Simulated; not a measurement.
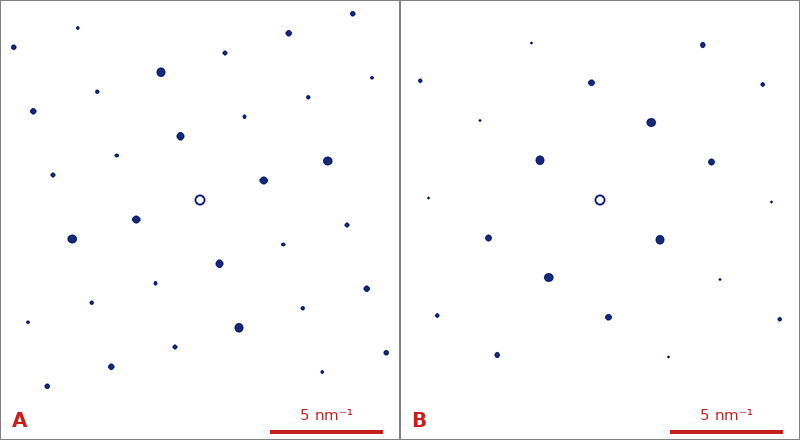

Kinematic electron diffraction patterns (300 kV, B = 0.5 Å², same scale, each along a low-index zone) of two structures of composition Si, each relaxed at zero pressure with DFT PBE, scalar-relativistic, plane waves, PAW.

The structures (standard cells):
1. I4/mmm (No. 139), a = 3.378 Å, c = 6.180 Å, 4 atoms; generated start, possibly hypothetical
2. Ia-3 (No. 206), a = 6.658 Å, 16 atoms; started from a database entry (measured or computed)

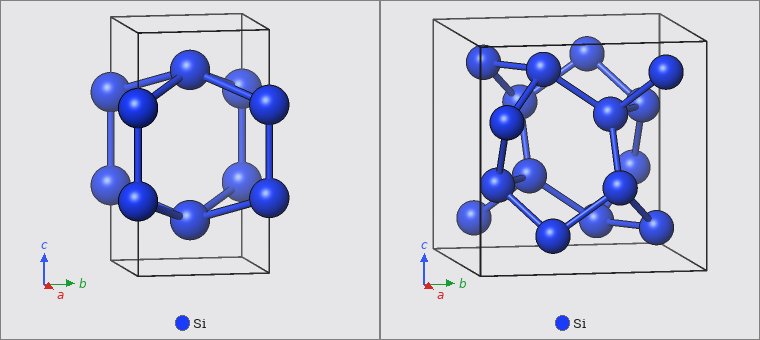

Drawings of the structures 1 to 2, from left to right (each may span several cells).

Q: Which pattern belongs to which structure, and along which zone?

A: A is structure 2 along [001] or an equivalent direction: square net of 2 0 0 at d = 3.33 Å and 0 2 0 at d = 3.33 Å, 90.0° apart (some points of this net are extinct or too weak to see). B is structure 1 along [110] or an equivalent direction: rectangular net of 0 0 2 at d = 3.09 Å and 1 -1 0 at d = 2.39 Å, 90.0° apart.

Q: Which structure lies lowest at this level of theory, and by how much?

A: Structure 2 (Ia-3, 18.45 Å³ an atom) is the lowest of these; structure 1 (I4/mmm, 17.63 Å³ an atom) lies about 130 meV an atom higher. These are static energies at 0 K; other structures, not shown, may lie lower still.

Of two timed runs behind this (PBE cell relaxation; inputs of 2 to 8 atoms), the shorter took 10 s of wall time and the longer 32 s, on one thread (processor not recorded). The program was a development build.
